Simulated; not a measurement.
## Geometry relaxation, with input and output: Cd₂₃Te₂₄ (part 5 of 5)

Cd₂₃Te₂₄ (defect cell, 47 atoms in the cell); DFT PBE, scalar-relativistic, plane waves, PAW, spin-polarised; cutoff 420 eV, 1×1×1 k-mesh, Gaussian smearing of 0.05 eV, collinear spins. The structure derives from a Materials Project entry.

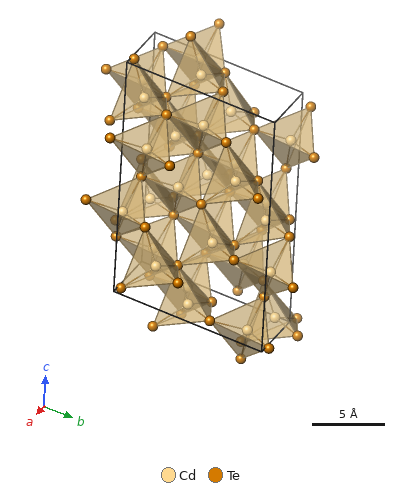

Figure 1. The geometry at step 4 of the log (polyhedral view of the cell of the calculation, seen slightly off an axis; polyhedra are completed across the faces of the cell).

Trajectory as extended XYZ, continued:
```
47
Lattice="0.0000 8.0723 7.6369 0.0000 -8.0723 7.6369 14.1632 0.0000 -7.6369" Properties=species:S:1:pos:R:3:forces:R:3 step=3 energy=-357390.47206
Cd    2.3594    5.3419    7.6846    0.0003  -0.0061   0.0029
Cd    4.7400    1.2330    7.6012   -0.0137   0.0093   0.0092
Cd    4.6177    1.3573   -0.0401    0.0179  -0.0079  -0.0003
Cd    7.0658   -2.7077    0.0071    0.0123  -0.0157   0.0053
Cd    7.0064   -2.6254    7.5733   -0.0189  -0.0144   0.0031
Cd    9.4295    1.3522   -0.0223   -0.0051  -0.0240   0.0042
Cd    9.4553    1.3504    7.6149    0.0044  -0.0229   0.0036
Cd   11.8177    5.3639    0.0062   -0.0123  -0.0141   0.0022
Cd   11.8773   -2.6226   -0.0645    0.0175  -0.0175   0.0035
Cd    0.1003   -6.7139    7.5976   -0.0142  -0.0089   0.0007
Cd   -0.0155    1.2349    7.6022    0.0123   0.0031   0.0091
Cd    2.3606    2.8315    3.8284   -0.0004  -0.0192   0.0000
Cd    2.3604   -5.3845    3.9039   -0.0004   0.0249   0.0174
Cd    4.5883   -1.4032   11.4383    0.0241   0.0194   0.0006
Cd    4.7337   -1.3043    3.9387   -0.0125   0.0020   0.0156
Cd    7.0539   -5.3913    3.8229    0.0067   0.0269   0.0062
Cd    7.0515    2.7114    3.7752    0.0072   0.0249   0.0116
Cd    9.4619   -1.3467    3.8004   -0.0025   0.0173   0.0098
Cd    9.4230   -1.3465   -3.8362    0.0001   0.0176   0.0098
Cd   11.8288    2.6820    3.8230   -0.0054   0.0245   0.0067
Cd   11.8319   -5.3603    3.7752   -0.0052   0.0236   0.0123
Cd   -0.0135   -1.3049    3.9387    0.0133   0.0024   0.0147
Cd    0.1331   -1.4039   11.4380   -0.0237   0.0213   0.0005
Te    2.3616    2.6472    6.7006    0.0008   0.0136   0.0245
Te    2.3595   -5.2443    6.7369    0.0008   0.0689   0.0180
Te    4.7045   -1.3736   -0.9495   -0.0226   0.0284  -0.0076
Te    4.5728   -1.4505    6.7550   -0.0196  -0.0234   0.0011
Te    7.0535    2.6808   -0.9389   -0.0072   0.0175   0.0122
Te    7.0726    2.6620    6.6695   -0.0136   0.0327  -0.0078
Te    9.4481   -1.3685    6.6835    0.0255   0.0324  -0.0080
Te    9.4343   -1.3672   -0.9530   -0.0207   0.0319  -0.0091
Te   11.8298   -5.3908   -0.9386    0.0052   0.0213   0.0109
Te   11.8136    2.6611   -0.9672    0.0107   0.0354  -0.0094
Te    0.1485   -1.4500    6.7548    0.0187  -0.0203   0.0030
Te    0.0154    6.7000    6.6870    0.0217   0.0254  -0.0061
Te    2.3605   -2.6659    2.9054   -0.0010  -0.0196   0.0009
Te    2.3610   -2.6898   10.2698   -0.0007  -0.0327  -0.0523
Te    4.6939    1.3609    2.8570   -0.0183  -0.0157  -0.0024
Te    4.6995    1.3425   10.5023    0.0065  -0.0419  -0.0221
Te    7.0513    5.4203    2.8453   -0.0085  -0.0174  -0.0050
Te    7.0688   -2.6670    2.8833   -0.0001  -0.0307  -0.0221
Te    9.4424   -6.6994    2.8624   -0.0070  -0.0341  -0.0076
Te    9.4413    1.3725    2.8622    0.0071  -0.0329  -0.0075
Te   11.8333   -2.6517    2.8448    0.0080  -0.0176  -0.0058
Te   11.8148    5.4053    2.8820    0.0020  -0.0299  -0.0187
Te    0.0209    1.3428   10.5033   -0.0066  -0.0427  -0.0234
Te    0.0267    1.3609    2.8579    0.0173  -0.0150  -0.0043
47
Lattice="0.0000 8.0723 7.6369 0.0000 -8.0723 7.6369 14.1632 0.0000 -7.6369" Properties=species:S:1:pos:R:3:forces:R:3 step=4 energy=-357390.47847
Cd    2.3607    5.3601    7.6789   -0.0001  -0.0054   0.0068
Cd    4.7253    1.2285    7.6020   -0.0030   0.0135  -0.0009
Cd    4.6114    1.3812   -0.0400    0.0149  -0.0086   0.0076
Cd    7.0585   -2.6981   -0.0042   -0.0037   0.0042  -0.0003
Cd    6.9941   -2.6178    7.5656    0.0095  -0.0023   0.0046
Cd    9.4369    1.3510   -0.0228   -0.0009   0.0084  -0.0002
Cd    9.4470    1.3518    7.6137    0.0012   0.0080   0.0005
Cd   11.8256    5.3745   -0.0039    0.0039   0.0033   0.0004
Cd   11.8891   -2.6194   -0.0706   -0.0088  -0.0006   0.0044
Cd    0.1113   -6.6915    7.5964   -0.0163  -0.0082   0.0074
Cd   -0.0060    1.2276    7.6015    0.0040   0.0142  -0.0017
Cd    2.3602    2.8053    3.8307    0.0001   0.0026   0.0055
Cd    2.3602   -5.3916    3.9430    0.0002   0.0013  -0.0301
Cd    4.5913   -1.4103   11.4243   -0.0033  -0.0076  -0.0032
Cd    4.7243   -1.3199    3.9514   -0.0050  -0.0066  -0.0109
Cd    7.0540   -5.3888    3.8259   -0.0009  -0.0086   0.0009
Cd    7.0527    2.7111    3.7799   -0.0011  -0.0043  -0.0094
Cd    9.4544   -1.3502    3.7996    0.0039  -0.0052  -0.0057
Cd    9.4293   -1.3505   -3.8377   -0.0030  -0.0049  -0.0057
Cd   11.8302    2.6833    3.8258    0.0007  -0.0079   0.0008
Cd   11.8313   -5.3615    3.7798    0.0005  -0.0041  -0.0094
Cd   -0.0032   -1.3196    3.9514    0.0047  -0.0068  -0.0106
Cd    0.1294   -1.4099   11.4242    0.0029  -0.0084  -0.0030
Te    2.3599    2.6603    6.7078   -0.0008  -0.0086  -0.0018
Te    2.3613   -5.1790    6.7704   -0.0012   0.0028  -0.0049
Te    4.6967   -1.3483   -0.9601    0.0010   0.0037   0.0025
Te    4.5458   -1.4625    6.7649    0.0126   0.0018   0.0014
Te    7.0571    2.6892   -0.9342   -0.0031  -0.0008  -0.0069
Te    7.0591    2.6711    6.6701    0.0014  -0.0060   0.0032
Te    9.4507   -1.3597    6.6793   -0.0105  -0.0027   0.0034
Te    9.4337   -1.3602   -0.9580    0.0085  -0.0025   0.0042
Te   11.8276   -5.3836   -0.9344    0.0033  -0.0026  -0.0065
Te   11.8241    2.6713   -0.9670   -0.0001  -0.0068   0.0039
Te    0.1739   -1.4635    6.7649   -0.0111   0.0039   0.0014
Te    0.0245    6.7236    6.6768   -0.0011   0.0048   0.0022
Te    2.3604   -2.6846    2.9015    0.0003  -0.0018   0.0065
Te    2.3602   -2.7159   10.2594    0.0004   0.0024   0.0033
Te    4.6945    1.3437    2.8607    0.0034   0.0016  -0.0027
Te    4.6972    1.3312   10.5015   -0.0062   0.0111   0.0100
Te    7.0538    5.4127    2.8386    0.0029  -0.0002   0.0029
Te    7.0628   -2.6757    2.8718   -0.0032   0.0053   0.0101
Te    9.4398   -6.7095    2.8606    0.0028   0.0055  -0.0007
Te    9.4441    1.3630    2.8608   -0.0029   0.0052  -0.0006
Te   11.8299   -2.6597    2.8391   -0.0028   0.0001   0.0027
Te   11.8215    5.3966    2.8721    0.0021   0.0051   0.0089
Te    0.0233    1.3312   10.5009    0.0067   0.0112   0.0112
Te    0.0262    1.3438    2.8601   -0.0030   0.0012  -0.0015
```

Timing: the run behind this (47 atoms in its input) took 6.7 min (wall time) on 8 threads of Arm Neoverse N1, with a peak memory of 4.3 GiB. Launch command: `dft run input.yaml --threads 8 --pin off --max-ram 16384MiB --backend cpu --events-out ev --progress --plain --runs-dir out`. The host was shared, and the program was a development build.
